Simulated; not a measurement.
## NiSi: single-point calculation

- system: NiSi (Pnma, 8 atoms in the cell)
- method: DFT PBE, scalar-relativistic, plane waves, PAW, no spin polarisation

The structure derives from a Materials Project entry. Figures and captions count atoms from 1; the log counts them from 0 in places.

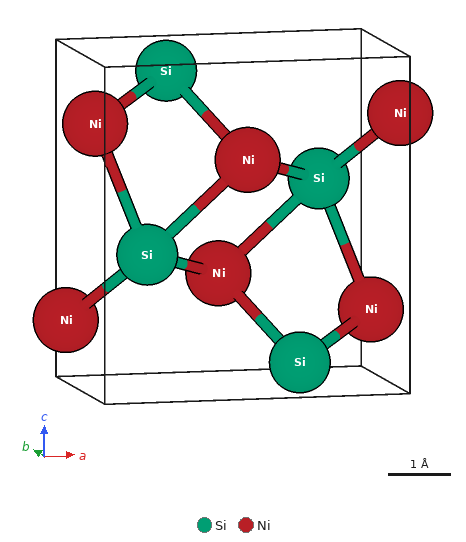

Figure 1. The input geometry (ball-and-stick view of the cell of the calculation, seen slightly off an axis). Near neighbours in the crystal (not all of them lie inside the picture): Si has 6 Ni at 2.27 to 2.39 Å; Ni has 6 Si at 2.27 to 2.39 Å.

The input
```yaml
crystal:
  lattice:
    - [5.14153507, 0.0, 0.0]
    - [0.0, 3.32129709, 0.0]
    - [0.0, 0.0, 5.56977526]
  atoms:
    - { symbol: Si, position: [0.82108937, 0.75, 0.58232443] }
    - { symbol: Si, position: [0.17891063, 0.25, 0.41767557] }
    - { symbol: Si, position: [0.32108937, 0.75, 0.91767557] }
    - { symbol: Si, position: [0.67891063, 0.25, 0.08232443] }
    - { symbol: Ni, position: [0.50794985, 0.25, 0.68852056] }
    - { symbol: Ni, position: [0.49205015, 0.75, 0.31147944] }
    - { symbol: Ni, position: [0.00794985, 0.25, 0.81147944] }
    - { symbol: Ni, position: [0.99205015, 0.75, 0.18852056] }
basis:
  ecutwfc: 420
kpoints:
  mp_grid: { grid: [4, 6, 4] }
hamiltonian:
  xc: pbe
scf:
  occupations: { method: gaussian, width: 0.1 }
output:
  forces: true
  stress: true
  eigenvalues: true
```

Launched with:
```bash
dft run input.yaml --threads 4 --pin off --max-ram 8192MiB --backend cpu --events-out ev --progress --plain --runs-dir out
```

The program's output
```
Engine: dft, aarch64-unknown-linux-gnu
Pseudopotentials: kind: paw
Pseudopotential: Si, paw, valence charge 4, recommended cutoff 420 eV (normal), Si.paw
Pseudopotential: Ni, paw, valence charge 18, recommended cutoff 420 eV (normal), Ni.paw
Functional definition: PBE
  parameter kappa = 0.804
  parameter beta = 0.06672455060314922
  exchange = pbe_x(kappa = kappa, mu = beta*pi^2/3)
  correlation = pbe_c(beta = beta)
Crystal: 8 atoms, lattice volume = 95.113 Å³
Basis set: ecut = 420 eV, 1869 PW (Γ), exchange–correlation on 72×48×80 points (8 copies of the dense FFT grid, shifted against one another)
Bands: 53, of which v1, the nominal top of the filled ones, is band 44 counted from 1 (43 counted from 0)
Symmetry: 8 space group operations
Space group: Pnma (ITA 62), of the structure as read, at distance tolerance 4.6e-5 Å
k-points: 36 of 96
Non-local potential: Si, projectors of the file, l = 0: 2, l = 1: 2, l = 2: 2
Non-local potential: Ni, projectors of the file, l = 0: 3, l = 1: 2, l = 2: 3, l = 3: 1
PAW form: soft (Blöchl's): semilocal exchange-correlation on the pseudo side does not see the compensation charge
PAW one-centre angular grid: Si, 110 points (default); XC on 64 Gauss nodes
PAW one-centre angular grid: Ni, 590 points (default); XC on 64 Gauss nodes
Initial density: superposition of atomic densities (neutral atoms: chi_scale 0, normalization atom), corrected by the library's trained network
Initial wavefunctions: pseudopotential atomic-orbital guess
Functional: x = pbe(κ = 0.804, μ = 0.2195149727645171), c = pbe(β = 0.06672455060314922)
SCF iter   1: F=—  HF=-25906.153340 eV  |F-HF|=—  |Δ(HF+E_count)|=         —  Δρ=5.87e-3  dr2=7.27e-3  ethr=1.77e-3  ⟨swp⟩=6.9  Hψ=7326  notcnv=0  defer=5
preconditioner: auto → Resta (q_TF=auto, 2.693 Å⁻¹)  ε∞=16.7  [insulator: Δε(μ)=0.183 eV  Ē_g=7.200 eV  σ=0.100 eV  W_gap=0.80  n_scr=38 (ndim 8)  ℏωp=28.5 eV  f_vac=0.000  D(μ)=0.97/eV (n_scr^D=4)  ε∞_Penn≈16.7]
SCF iter   2: F=—  HF=-25906.151672 eV  |F-HF|=—  |Δ(HF+E_count)|=   1.67e-3  Δρ=2.81e-3  dr2=2.28e-3  ethr=8.26e-6  ⟨swp⟩=2.0  Hψ=3461  notcnv=0  defer=7
SCF iter   3: F=—  HF=-25906.151337 eV  |F-HF|=—  |Δ(HF+E_count)|=   3.35e-4  Δρ=8.58e-4  dr2=4.08e-4  ethr=2.59e-6  ⟨swp⟩=2.1  Hψ=2646  notcnv=0  defer=1
automatic band count: iteration 3 solves 52 bands in place of 53: the levels show a gap, and the empty bands left out lie too high to hold charge; the band table lists the bands solved (type scf.n_extra_bands for more)
SCF iter   4: F=—  HF=-25906.151274 eV  |F-HF|=—  |Δ(HF+E_count)|=   6.30e-5  Δρ=2.24e-4  dr2=3.61e-5  ethr=4.64e-7  ⟨swp⟩=2.1  Hψ=2574  notcnv=0  defer=1
SCF iter   5: F=—  HF=-25906.151267 eV  |F-HF|=—  |Δ(HF+E_count)|=   7.11e-6  Δρ=4.66e-5  dr2=1.71e-6  ethr=4.11e-8  ⟨swp⟩=2.1  Hψ=2826  notcnv=0  defer=1
SCF iter   6: F=—  HF=-25906.151267 eV  |F-HF|=—  |Δ(HF+E_count)|=   2.36e-7  Δρ=1.71e-5  dr2=1.93e-7  ethr=1.94e-9  ⟨swp⟩=2.1  Hψ=3015  notcnv=0  defer=1
SCF iter   7: F=-25906.151267 eV  HF=-25906.151267 eV  |F-HF|=3.96e-8  |Δ(HF+E_count)|=   3.71e-9  Δρ=7.83e-6  dr2=3.80e-8  ethr=1.14e-10  ⟨swp⟩=7.2  Hψ=7262  notcnv=0
SCF 1 converged in 7 iterations: F = -25906.151267 eV  dr2 = 3.80e-8
  greatest PAW one-centre occupation: 1.000 electrons in one spin orbital (limit 2), on the Ni atom at site 7 (counted from 0), in its partial waves of l = 1
SCF converged after 7 iterations
Free energy (F): -25906.151267 eV
Harris-Foulkes:  -25906.151267 eV  (|F-HF|=3.96e-8)
Internal energy: -25906.145556 eV  (E = F + TS)
E sigma→0 (E₀):  -25906.148411 eV
Entropy (-TS):   -0.005711 eV (-0.714 meV/atom)
Fermi energy:    15.003396 eV
--- Per-component energies (eV) ---
  E_band       = -1279.197891
  E_kinetic    = 1313.971206
  E_local      = -17736.630852  (includes V_loc(G=0)·N_el)
  E_nonlocal   = 2635.703757
  E_hartree    = 7627.614516
  E_xc         = -571.042264
  E_vxc        = -639.448147  (∫ρ·V_xc dr)
  E_paw        = -8567.681514  (= ΣΔE_a)
  E_vpaw       = -2108.056852  (= ΣTr[D̂ρ^β])
  E_aug_tail   = 0.002164  (compensation charges beyond the density's cutoff)
  E_ewald      = -10608.082569
  E_smearing   = -0.005711  (= −TS)
  E_closure    = -0.000000  (closes the sum)
  Σ components = -25906.151267   (vs F -25906.151267, Δ=0.00e0)
--- Forces (eV/Å), atoms counted from 1 ---
  atom   1  Si     0.01973170     0.00000000     0.03943561
  atom   2  Si    -0.01973170    -0.00000000    -0.03943561
  atom   3  Si     0.01973170     0.00000000    -0.03943561
  atom   4  Si    -0.01973170     0.00000000     0.03943561
  atom   5  Ni     0.04182193     0.00000000    -0.10132774
  atom   6  Ni    -0.04182193     0.00000000     0.10132774
  atom   7  Ni     0.04182193     0.00000000     0.10132774
  atom   8  Ni    -0.04182193     0.00000000    -0.10132774
  max |Σ_I F_I| component: 8.67e-18 eV/Å
--- Stress (GPa, compression-positive) ---
        6.532647       0.000000       0.000000
        0.000000       3.910777       0.000000
        0.000000       0.000000       5.122807
  P = ⅓ Tr σ = 5.1887 GPa (51.887 kbar)
--- Band table (eV; the first three rows and the last of 36) ---
  k-point 0: bands = ["-88.9096", "-88.9056", "-88.9051", "-88.9011", "-49.3817", "-49.3788", "-49.3525", "-49.3491", "-49.3025", "-49.2977", "-49.2973", "-49.2940", "-49.2854", "-49.2801", "-49.2464", "-49.2421", "1.8728", "5.2462", "6.5886", "7.1164", "8.3952", "8.8785", "10.5766", "10.9787", "11.0636", "11.0800", "11.1085", "11.1204", "11.3513", "11.6540", "11.8894", "12.0162", "12.1788", "12.3346", "12.6044", "12.6577", "12.7835", "12.8756", "12.9199", "13.0759", "13.1364", "13.8834", "14.0192", "14.0753", "15.6494", "16.3710", "18.4818", "19.1243", "19.2829", "19.8150", "20.0526", "21.2594"]
  k-point 1: bands = ["-88.9093", "-88.9070", "-88.9037", "-88.9014", "-49.3812", "-49.3791", "-49.3522", "-49.3497", "-49.3019", "-49.2983", "-49.2972", "-49.2946", "-49.2844", "-49.2808", "-49.2457", "-49.2427", "2.1599", "4.2521", "7.1978", "7.2495", "8.2450", "9.6473", "9.7571", "10.7859", "10.9563", "11.0764", "11.1405", "11.3704", "11.4877", "11.7679", "11.9041", "11.9230", "12.2252", "12.4324", "12.5227", "12.5279", "12.5318", "12.8471", "12.9255", "13.0440", "13.4960", "13.5930", "14.1249", "14.7786", "15.9483", "17.0992", "17.5460", "18.5770", "19.4215", "19.5550", "19.7553", "21.2472"]
  k-point 2: bands = ["-88.9084", "-88.9084", "-88.9023", "-88.9023", "-49.3800", "-49.3800", "-49.3511", "-49.3511", "-49.3002", "-49.3002", "-49.2960", "-49.2960", "-49.2824", "-49.2824", "-49.2442", "-49.2442", "2.9941", "2.9941", "7.5453", "7.5453", "8.4973", "8.4973", "10.4895", "10.4895", "11.2176", "11.2176", "11.2867", "11.2867", "11.7884", "11.7884", "11.8498", "11.8498", "12.2069", "12.2069", "12.2703", "12.2703", "12.9149", "12.9149", "12.9498", "12.9498", "13.5439", "13.5439", "14.7991", "14.7991", "16.0999", "16.0999", "18.4242", "18.4242", "19.5559", "19.5559", "20.6052", "20.6052"]
  k-point 35: bands = ["-88.9052", "-88.9052", "-88.9052", "-88.9052", "-49.3681", "-49.3681", "-49.3681", "-49.3681", "-49.2926", "-49.2926", "-49.2926", "-49.2926", "-49.2693", "-49.2693", "-49.2693", "-49.2693", "6.3627", "6.3627", "6.3627", "6.3627", "8.4385", "8.4385", "8.4385", "8.4385", "11.2907", "11.2907", "11.2907", "11.2907", "11.6839", "11.6839", "11.6839", "11.6839", "12.4051", "12.4051", "12.4051", "12.4051", "12.8463", "12.8463", "12.8463", "12.8463", "13.1560", "13.1560", "13.1560", "13.1560", "17.6319", "17.6319", "17.6319", "17.6319", "18.6282", "18.6282", "18.6282", "18.6282"]
```

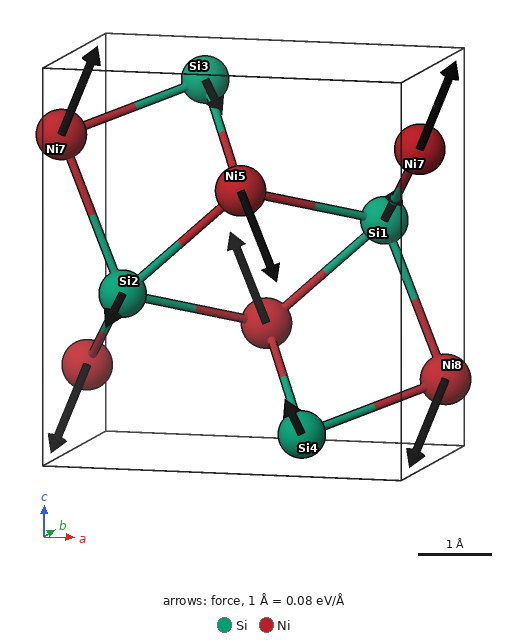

Figure 2. Forces on the atoms as black arrows (ball-and-stick view of the cell of the calculation, seen slightly off an axis; atoms are numbered from 1 in the order of the input). The largest act on all 4 Ni atoms (0.11 eV/Å); all 4 Si atoms (0.04 eV/Å). The geometry is not a stationary point of this energy.

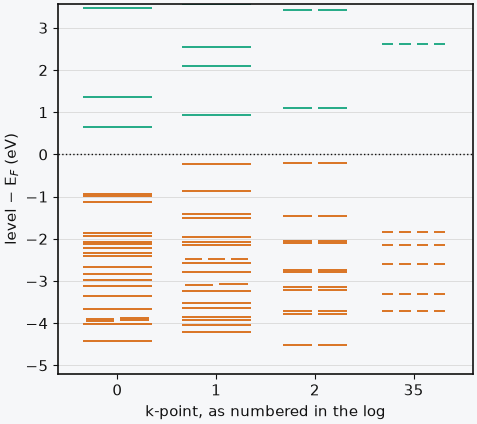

Figure 3. Kohn–Sham levels near the Fermi level (dotted) at the few k-points that the log prints; levels within 0.02 eV of each other stand side by side. The system is metallic on the full mesh.

Summary

```csv
quantity,value
outcome,converged
space group (tolerance 0.01 Å),Pnma (62)
electrons treated,88
free energy,−25906.1513 eV
Fermi energy,15.003 eV
gap on the k-point mesh,none (metallic)
pressure,5.19 GPa
largest force (length of the vector),0.110 eV/Å
hardware,"4 threads of Arm Neoverse V2, 128 GiB of memory available, shared host"
wall time,2.9 s (CPU time 10 s)
peak memory,0.49 GiB
```

Remarks

The run has no spin polarisation, so a magnetic state may lie lower. The cell is under a pressure of 5.2 GPa at this level, so it is not at its volume of zero pressure.
